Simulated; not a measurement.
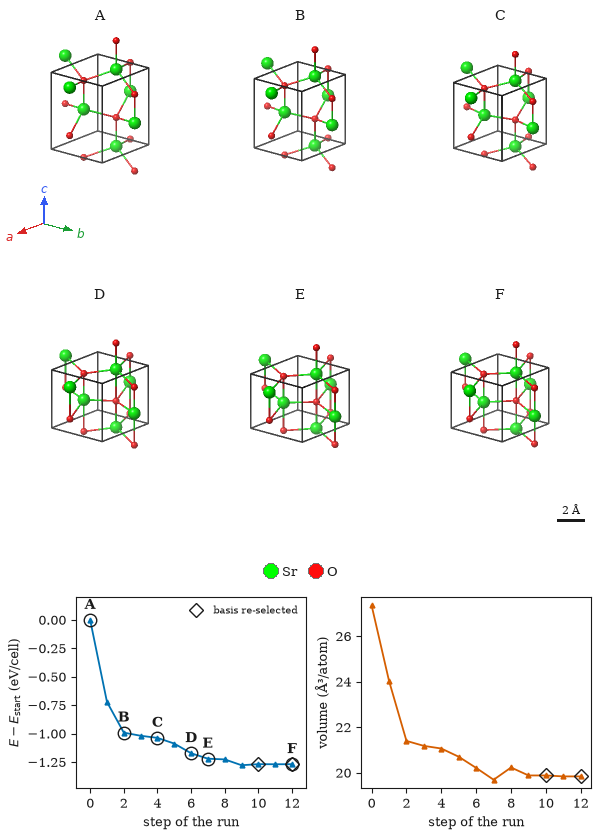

Frames of a relaxation of a crystal of SrO (a generated structure, set up in P6_3mc) (coarse preliminary run), marked on the history of the run. A ball-and-stick model of the cell of the calculation, seen from a free direction.

Case: Be → Sr, Te → O on all its sites, cell and atoms relaxed.

Theory: DFT PBEsol, scalar-relativistic, plane waves, PAW.

Input
```yaml
crystal:
  lattice:
    - [4.245007625, 0.0, 0.0]
    - [-2.1225038125, 3.6762844425, 0.0]
    - [0.0, 0.0, 7.011247452]
  atoms:
    - { symbol: Sr, position: [0.6666666667, 0.3333333333, 0.5007799926] }
    - { symbol: Sr, position: [0.3333333333, 0.6666666667, 0.0007799926] }
    - { symbol: O, position: [0.6666666667, 0.3333333333, 0.8742210074] }
    - { symbol: O, position: [0.3333333333, 0.6666666667, 0.3742210074] }
basis:
  ecutwfc: 420
kpoints:
  mp_grid: { grid: [6, 6, 4] }
hamiltonian:
  xc: pbesol
scf:
  occupations: { method: gaussian, width: 0.1 }
output:
  forces: true
  stress: true
  eigenvalues: true
relax:
  adjacent_minimum: "off"
  f_tol: 0.05
  max_steps: 60
  cell: { stress_tol: 0.5 }
```

Run as
```bash
dft run input.yaml --threads 1 --pin off --max-ram 2560MiB --backend cpu --events-out ev --progress --plain --runs-dir out
```

What happens along the run?

Answer. The largest moves relative to the cell, 0.32 Å, are those of Sr1, Sr2, O3 and O4. Sr1 goes along −c. Largest moves by element: Sr 0.32 Å, O 0.32 Å. Cell: a = b 4.245 → 4.235 Å (−0.2 %), c 7.011 → 5.111 Å (−27.1 %). Volume −27.5 %. Among the contacts that change: Sr1–O3 4.393 → 2.554 Å, Sr1–Sr2 4.277 → 3.537 Å, Sr1–O4 2.607 → 2.445 Å, Sr1–O3 (another image) 2.618 → 2.557 Å. New near contacts form: Sr1–O3 (4.39 → 2.55 Å), Sr2–O4 (4.39 → 2.55 Å). Among the angles between lasting bonds that change: O3–Sr1–O4 109.9° → 90.0°, Sr1–O3–Sr2 109.9° → 90.0°, O4–Sr1–O4 109.0° → 120.0°. The space group (tolerance 0.01 Å) goes from P6_3mc (No. 186) to P6_3/mmc (No. 194). Over 10 accepted moves (12 points after the start) the energy falls by 1.268 eV per cell of the calculation. Largest force component: 0.13 eV/Å at the start, 0.003 eV/Å at the end. Pressure: −9.91 GPa at the start and 0.00 GPa at the end. At 2 points the geometry stayed and the basis and grid were re-selected for the new cell (energy shift of 9.5 meV per cell of the calculation at most each time). The run took 65 s on 1 thread of Arm Neoverse V2 (shared host), peak memory 0.44 GiB. Energy changes below include the shifts from bases selected anew. From step 0 to 2: Sr and O atoms move most (0.03 Å), volume −21.8 %, energy −0.990 eV per cell of the calculation. From step 2 to 4: Sr and O atoms move most (0.06 Å), volume −1.6 %, energy −46.2 meV per cell of the calculation. From step 4 to 6: Sr and O atoms move most (0.13 Å), volume −4.0 %, energy −0.135 eV per cell of the calculation. From step 6 to 7: Sr and O atoms move most (0.08 Å), volume −2.6 %, energy −48.2 meV per cell of the calculation. From step 7 to 12: Sr and O atoms move most (0.04 Å), volume +0.7 %, energy −48.4 meV per cell of the calculation.
